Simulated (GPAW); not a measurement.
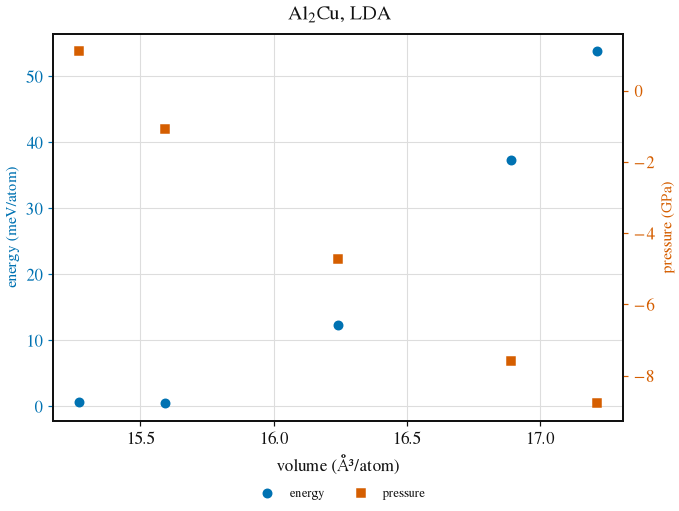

Plotted: energy and pressure against volume for Al₂Cu, space group P4/mmm (No. 123).

Cell as given: a = 4.105 Å, b = 4.105 Å, c = 2.891 Å, α = 90.00°, β = 90.00°, γ = 90.00°; 3 atoms.

Calculation (GPAW 26.7.0): PAW DFT in plane waves, on a grid or in atomic orbitals, no spin polarisation; energies at scaled volumes of the given cell, shape and fractions fixed, counted from the fit's minimum, third-order Birch-Murnaghan fit. Level: LDA.

```csv
setting,value
k mesh,7×7×9
occupations,Fermi–Dirac
smearing width,0.05 eV
potentials,GPAW PAW data sets (gpaw data 1.2.1)
wave cutoff,600 eV
program settings,basis pw
```

The points at volume 15.92 Å³/atom and 16.57 Å³/atom are left out of the plot. What values does the calculation give there?

```
volume (Å³/atom)  energy (meV/atom)  pressure (GPa)
           15.92               4.58           -3.02
           16.57              23.37           -6.25
```

Keep in mind: the atomic fractions, and in a volume scan the shape, are frozen while scaling, which makes layered, chain and framework solids too stiff.

The LDA equation of state behind this (3 atoms in its input) took 4.5 min (wall time) on one thread of Intel Xeon Platinum 8259CL (Skylake/Cascade Lake). The host was shared, so the time is rough.
